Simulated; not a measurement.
**Hf17ZnN12: one change and its effect**

System: Hf17ZnN12 (defect cell, 30 atoms in the cell).
Method of run A: DFT PBE, scalar-relativistic, plane waves, PAW, spin-polarised.

The structure derives from a Materials Project entry. Text and figures count atoms from 1; the logs count them from 0 in places.

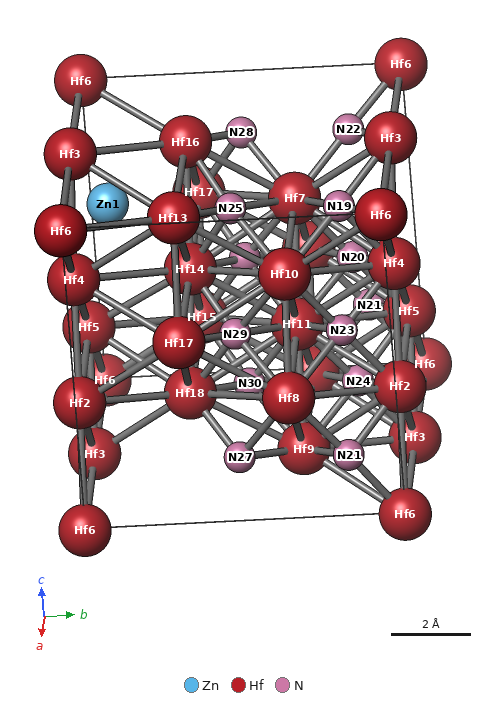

The structure as given in the input (ball-and-stick view of the cell of the calculation, seen at an oblique angle; atoms are numbered from 1 in the order of the input). An atom can appear more than once, as a periodic image.

**Input file, run A**
```yaml
crystal:
  lattice:
    - [-3.18806, -5.521881, 1.0e-06]
    - [0.0, 1.840627, -7.965282]
    - [7.97015, -2.760941, 0.0]
  atoms:
    - { symbol: Zn, position: [0.1870759855, 0.0700733321, 0.6723444614], spin: 0.2 }
    - { symbol: Hf, position: [0.8364652266, -0.0023216426, 0.3382314589] }
    - { symbol: Hf, position: [0.4982214752, -0.0024640286, -0.0013673349] }
    - { symbol: Hf, position: [0.667932003, -0.0067190158, 0.6646649233] }
    - { symbol: Hf, position: [0.3340327993, -0.0046838241, 0.338990399] }
    - { symbol: Hf, position: [0.0051617466, -0.0010820104, -0.0034081644] }
    - { symbol: Hf, position: [0.3488290442, 0.6687648604, 0.7395314282] }
    - { symbol: Hf, position: [0.0205933386, 0.6672489749, 0.4102144744] }
    - { symbol: Hf, position: [0.6879845825, 0.6688706568, 0.0744295638] }
    - { symbol: Hf, position: [0.8561717331, 0.6696081378, 0.7409139331] }
    - { symbol: Hf, position: [0.5162986353, 0.661845326, 0.4035927367] }
    - { symbol: Hf, position: [0.1853540709, 0.6659140634, 0.0772502709] }
    - { symbol: Hf, position: [0.8121386745, 0.3334484792, 0.9248675476] }
    - { symbol: Hf, position: [0.4853917319, 0.3404275134, 0.5901650138] }
    - { symbol: Hf, position: [0.141361924, 0.3302466744, 0.2570005466] }
    - { symbol: Hf, position: [0.3155492407, 0.3406948687, 0.9295101667] }
    - { symbol: Hf, position: [0.974571164, 0.335242819, 0.5898703247] }
    - { symbol: Hf, position: [0.64224479, 0.3250074997, 0.255583231] }
    - { symbol: "N", position: [0.6774770026, 0.8376397955, 0.8695987312] }
    - { symbol: "N", position: [0.3512032131, 0.8342332601, 0.5360497349], spin: 0.2 }
    - { symbol: "N", position: [0.0117539497, 0.8386912349, 0.206378899] }
    - { symbol: "N", position: [0.1805726269, 0.8363298611, 0.8766383868], spin: 0.2 }
    - { symbol: "N", position: [0.8352588659, 0.8310220207, 0.53453951], spin: 0.2 }
    - { symbol: "N", position: [0.5131299688, 0.8360152877, 0.2046256428] }
    - { symbol: "N", position: [0.5801635213, 0.4895297256, 0.8317687805] }
    - { symbol: "N", position: [0.2454949288, 0.4885303711, 0.4985766105] }
    - { symbol: "N", position: [0.9109054532, 0.4888419333, 0.1668610731] }
    - { symbol: "N", position: [0.0812660996, 0.4923167221, 0.834626266] }
    - { symbol: "N", position: [0.7459379491, 0.4894451237, 0.4962739497] }
    - { symbol: "N", position: [0.4141786316, 0.4883091225, 0.1647532715] }
magnetization:
  spin_polarized: true
basis:
  ecutwfc: 420
  fft_grid_basis: typed
kpoints:
  mp_grid: { grid: [2, 2, 2] }
hamiltonian:
  xc: pbe
  pseudopotentials: { kind: paw }
scf:
  occupations: { method: gaussian, width: 0.05 }
output:
  forces: true
  stress: false
  eigenvalues: true
  bader: true
  write_density: true
  volumetric_format: npy
  populations: true
```

Launched with:
```bash
dft run input.yaml --threads 4 --pin off --max-ram 10240MiB --backend cpu --events-out ev --progress --plain --runs-dir out
```

Hardware: 4 threads of Arm Neoverse N1, 98 GiB of memory available, shared host.

**Output, shortened to warnings, some set-up lines, iterations and results (run A)**
```
WARN: the starting moments were not kept: the SCF closed with an absolute magnetisation of 1.1e-3 μB, where they sum to 0.8 μB in size (4 sites). That is at most 0.1 of that sum. Measured as dr2_m measures the in/out step, that magnetisation stands 2.7e-8 eV from none, at or under the dr2_threshold of 1.0e-7 eV: it is no larger than a step whose dr2_m would equal this threshold. The system may …
Basis set: ecut = 420 eV, 8217 PW (Γ), exchange–correlation on 90×120×120 points (8 copies of the dense FFT grid, shifted against one another)
Symmetry: 1 space group operations
k-points: 8
Initial density: superposition of atomic densities (chi_scale 0.1, normalization cell, long waves kept (reshape's long-wave potential 0.86 eV rms))
[...]
SCF iter   1: F=—  HF=-275252.624078 eV  |F-HF|=—  |Δ(HF+E_count)|=         —  Δρ=6.13e-2 (↑6.13e-2 ↓5.60e-2)  dr2=2.65e2  dr2_m=6.19e-2  M=0.192 μB ∫|m|=0.261 μB  β_m=0.30  …
SCF iter   2: F=—  HF=-275239.813916 eV  |F-HF|=—  |Δ(HF+E_count)|=    1.28e1  Δρ=3.16e-2 (↑3.16e-2 ↓3.11e-2)  dr2=1.44e2  dr2_m=7.80e-2  M=0.035 μB ∫|m|=0.098 μB  β_m=0.38  …
SCF iter   3: F=—  HF=-275226.545274 eV  |F-HF|=—  |Δ(HF+E_count)|=    1.33e1  Δρ=2.41e-2 (↑2.41e-2 ↓2.21e-2)  dr2=1.54e1  dr2_m=1.59e-2  M=0.031 μB ∫|m|=0.063 μB  β_m=0.37  …
SCF iter   4: F=—  HF=-275226.899135 eV  |F-HF|=—  |Δ(HF+E_count)|=   3.54e-1  Δρ=9.89e-3 (↑9.35e-3 ↓9.89e-3)  dr2=2.62e0  dr2_m=3.07e-3  M=0.013 μB ∫|m|=0.033 μB  β_m=0.59  …
SCF iter   5: F=—  HF=-275228.205291 eV  |F-HF|=—  |Δ(HF+E_count)|=    1.31e0  Δρ=4.46e-3 (↑4.12e-3 ↓4.46e-3)  dr2=3.70e-1  dr2_m=4.70e-4  M=0.011 μB ∫|m|=0.019 μB  β_m=0.56  …
[... 12 lines ...]
SCF iter  18: F=—  HF=-275228.153489 eV  |F-HF|=—  |Δ(HF+E_count)|=   1.03e-8  Δρ=9.13e-7 (↑9.13e-7 ↓8.28e-7)  dr2=4.40e-9  dr2_m=2.70e-9  M=0.002 μB ∫|m|=0.003 μB  β_m=0.88  …
SCF iter  19: F=—  HF=-275228.153489 eV  |F-HF|=—  |Δ(HF+E_count)|=   1.43e-8  Δρ=8.41e-7 (↑6.85e-7 ↓8.41e-7)  dr2=7.68e-9  dr2_m=1.96e-9  M=0.002 μB ∫|m|=0.002 μB  β_m=0.94  …
SCF iter  20: F=—  HF=-275228.153489 eV  |F-HF|=—  |Δ(HF+E_count)|=   1.59e-8  Δρ=7.61e-7 (↑7.61e-7 ↓6.97e-7)  dr2=8.49e-9  dr2_m=1.18e-9  M=0.002 μB ∫|m|=0.002 μB  β_m=0.79  …
SCF iter  21: F=-275228.153489 eV  HF=-275228.153489 eV  |F-HF|=2.33e-9  |Δ(HF+E_count)|=   1.29e-8  Δρ=4.31e-7 (↑4.31e-7 ↓3.73e-7)  dr2=3.32e-9  dr2_m=4.65e-10  M=0.001 μB …
SCF 1 converged in 21 iterations: F = -275228.153489 eV  dr2 = 3.32e-9
WARN: the starting moments were not kept: the SCF closed with an absolute magnetisation of 1.1e-3 μB, where they sum to 0.8 μB in size (4 sites). That is at most 0.1 of that sum. Measured as dr2_m measures the in/out step, that magnetisation stands 2.7e-8 eV from none, at or under the dr2_threshold …
SCF converged after 21 iterations
Magnetization: 0.0009 μB (257.0005 up, 256.9995 down)
Absolute magnetization: 0.0011 μB (∫|ρ↑−ρ↓|, with the PAW one-centre terms)
Spin contamination: 0.0000 ħ² per cell (⟨S²⟩ above its minimum at these occupations)
[...]
```

The input of run B differs as follows (lines with − go, lines with + come):
```diff
+total_charge: -1
```

How does run B compare with run A?

The total energies belong to different systems, so their difference says nothing on which is more stable or more accurate. The largest force goes from 0.045 to 0.170 eV/Å. A charged cell is computed with a uniform neutralising background, so its energy and pressure depend on the cell and aren't those of a real crystal. The SCF takes 17 iterations against 21.

**Output, shortened to warnings, some set-up lines, iterations and results (run B)**
```
WARN: the starting moments were not kept: the SCF closed with an absolute magnetisation of 7.4e-6 μB, where they sum to 0.8 μB in size (4 sites). That is at most 0.1 of that sum. Measured as dr2_m measures the in/out step, that magnetisation stands 1.0e-12 eV from none, at or under the dr2_threshold of 1.0e-7 eV: it is no larger than a step whose dr2_m would equal this threshold. The system may …
Basis set: ecut = 420 eV, 8217 PW (Γ), exchange–correlation on 90×120×120 points (8 copies of the dense FFT grid, shifted against one another)
Symmetry: 1 space group operations
k-points: 8
Initial density: superposition of atomic densities (chi_scale 0.1, normalization cell, long waves kept (reshape's long-wave potential 0.86 eV rms))
[...]
SCF iter   1: F=—  HF=-275233.104109 eV  |F-HF|=—  |Δ(HF+E_count)|=         —  Δρ=6.18e-2 (↑6.18e-2 ↓5.62e-2)  dr2=2.73e2  dr2_m=6.97e-2  M=0.137 μB ∫|m|=0.219 μB  β_m=0.30  …
SCF iter   2: F=—  HF=-275219.914675 eV  |F-HF|=—  |Δ(HF+E_count)|=    1.32e1  Δρ=3.23e-2 (↑3.23e-2 ↓3.16e-2)  dr2=1.52e2  dr2_m=7.53e-2  M=0.044 μB ∫|m|=0.098 μB  β_m=0.39  …
SCF iter   3: F=—  HF=-275211.429424 eV  |F-HF|=—  |Δ(HF+E_count)|=    8.49e0  Δρ=2.52e-2 (↑2.52e-2 ↓2.35e-2)  dr2=6.04e1  dr2_m=1.41e-2  M=0.027 μB ∫|m|=0.060 μB  β_m=0.38  …
SCF iter   4: F=—  HF=-275207.851622 eV  |F-HF|=—  |Δ(HF+E_count)|=    3.58e0  Δρ=1.18e-2 (↑1.17e-2 ↓1.18e-2)  dr2=3.85e0  dr2_m=2.29e-3  M=-0.002 μB ∫|m|=0.012 μB  β_m=0.56  …
SCF iter   5: F=—  HF=-275207.622303 eV  |F-HF|=—  |Δ(HF+E_count)|=   2.29e-1  Δρ=5.20e-3 (↑5.20e-3 ↓5.17e-3)  dr2=1.08e0  dr2_m=1.69e-5  M=0.000 μB ∫|m|=0.005 μB  β_m=0.70  …
[... 8 lines ...]
SCF iter  14: F=—  HF=-275207.352316 eV  |F-HF|=—  |Δ(HF+E_count)|=   2.29e-7  Δρ=1.04e-5 (↑1.04e-5 ↓1.03e-5)  dr2=3.23e-6  dr2_m=8.66e-11  M=0.000 μB ∫|m|=0.000 μB  β_m=0.73 …
SCF iter  15: F=—  HF=-275207.352315 eV  |F-HF|=—  |Δ(HF+E_count)|=   8.84e-7  Δρ=4.47e-6 (↑4.44e-6 ↓4.47e-6)  dr2=6.35e-7  dr2_m=6.22e-12  M=0.000 μB ∫|m|=0.000 μB  β_m=0.74 …
SCF iter  16: F=—  HF=-275207.352315 eV  |F-HF|=—  |Δ(HF+E_count)|=   1.02e-7  Δρ=2.29e-6 (↑2.29e-6 ↓2.29e-6)  dr2=1.40e-7  dr2_m=8.76e-13  M=0.000 μB ∫|m|=0.000 μB  β_m=0.58 …
SCF iter  17: F=-275207.352314 eV  HF=-275207.352314 eV  |F-HF|=5.78e-8  |Δ(HF+E_count)|=   1.16e-7  Δρ=1.44e-6 (↑1.44e-6 ↓1.44e-6)  dr2=7.43e-8  dr2_m=1.05e-12  M=0.000 μB …
SCF 1 converged in 17 iterations: F = -275207.352314 eV  dr2 = 7.43e-8
WARN: the starting moments were not kept: the SCF closed with an absolute magnetisation of 7.4e-6 μB, where they sum to 0.8 μB in size (4 sites). That is at most 0.1 of that sum. Measured as dr2_m measures the in/out step, that magnetisation stands 1.0e-12 eV from none, at or under the …
SCF converged after 17 iterations
Magnetization: 0.0000 μB (257.5000 up, 257.5000 down)
Absolute magnetization: 0.0000 μB (∫|ρ↑−ρ↓|, with the PAW one-centre terms)
Spin contamination: 0.0000 ħ² per cell (⟨S²⟩ above its minimum at these occupations)
[...]
```

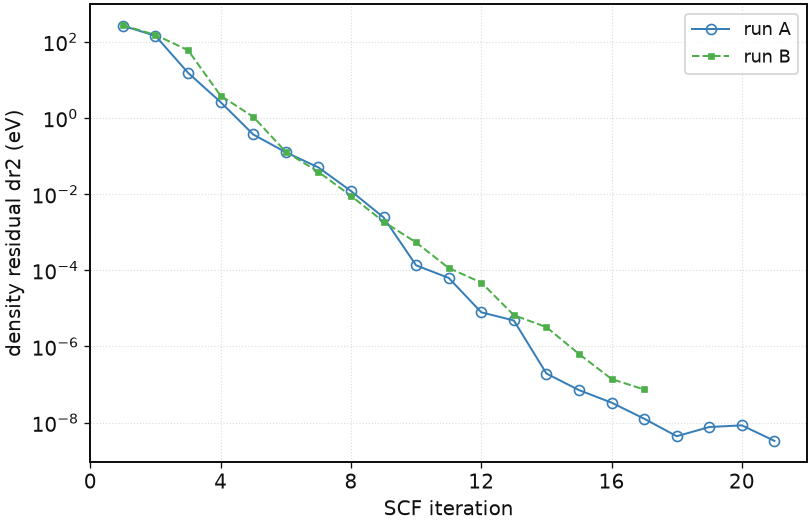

Convergence of the two runs: density residual dr2 against the SCF iteration. Run A takes 21 iterations in all, and run B takes 17.

**The two runs side by side**

| quantity | run A | run B |
| --- | --- | --- |
| outcome | converged | converged |
| free energy per atom (eV) | −9174.2718 | −9173.5784 |
| energy per atom, smearing taken to zero (eV) | −9174.2714 | −9173.5781 |
| gap on the mesh (eV) | 0.00 | 0.00 |
| net moment of the cell (μB) | 0.00 | 0.00 |
| absolute moment of the cell (μB) | 0.00 | 0.00 |
| largest force (eV/Å) | 0.045 | 0.170 |
| SCF iterations | 21 | 17 |
| irreducible k-points | 8 | 8 |
| plane waves at Γ | 8217 | 8217 |
| wall time (shared host) | 6.6 min | 5.7 min |

For both runs: Warnings: starting moments were lost or changed. Spin–orbit coupling is left out, which matters for Hf. The k-point mesh may be coarse for a cell of this size, so the results may not be converged. For run B: The cell is charged and computed with a neutralising background, so its energy and pressure depend on the cell and aren't those of a real crystal.
